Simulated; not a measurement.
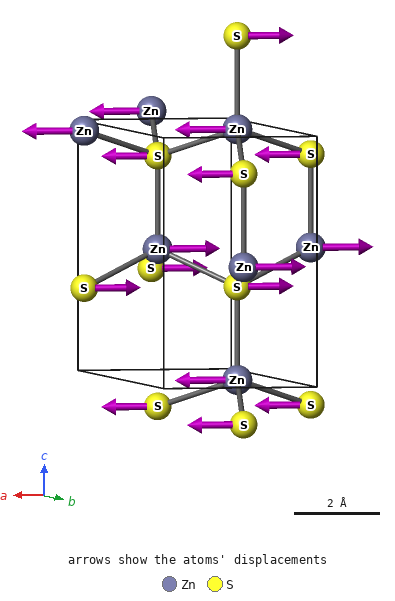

The lowest optical mode of a crystal of ZnS relaxed at 11 GPa, space group P6₃mc (No. 186), at the zone centre. Displacements are drawn as purple arrows; their common scale and sign are arbitrary. A ball-and-stick model of the cell of the calculation, seen from a free direction.

All numbers below come from DFT PBEsol, scalar-relativistic, plane waves, PAW.

Input
```yaml
crystal:
  lattice:
    - [3.639188887, 0.0, 0.0]
    - [-1.8195944435, 3.1516300253, 0.0]
    - [0.0, 0.0, 6.0069140605]
  atoms:
    - { symbol: Zn, position: [0.3333333333, 0.6666666667, 0.0063644463] }
    - { symbol: Zn, position: [0.6666666667, 0.3333333333, 0.5063644463] }
    - { symbol: S, position: [0.3333333333, 0.6666666667, 0.3786355537] }
    - { symbol: S, position: [0.6666666667, 0.3333333333, 0.8786355537] }
basis:
  ecutwfc: 420
kpoints:
  mp_grid: { grid: [12, 12, 6] }
hamiltonian:
  xc: pbesol
scf:
  occupations: { method: fixed }
output:
  eigenvalues: true
phonons:
  method: dfpt
  dielectric: true
  rigid_motions: translations
  eigenvectors: true
```

Launched with:
```bash
dft run input.yaml --threads 1 --pin off --max-ram 3072MiB --backend cpu --events-out ev --progress --plain --runs-dir out
```

Frequencies are those without the non-analytic (LO–TO) term.

Is this crystal at a minimum with respect to the drawn distortion?

Yes: this softest mode has a real frequency, and so have all others here. That speaks for this wave vector alone: the rest of the zone isn't judged here. This is the E₂ mode (doubly degenerate; one member of the set is drawn) at 53 cm⁻¹, the lowest optical level, Raman-active by symmetry. All motion is along a; atoms of one kind move against one another, with no net shift of any sublattice; it mainly bends the S–Zn bonds; the kinetic energy is shared as Zn 72 %, S 28 %.
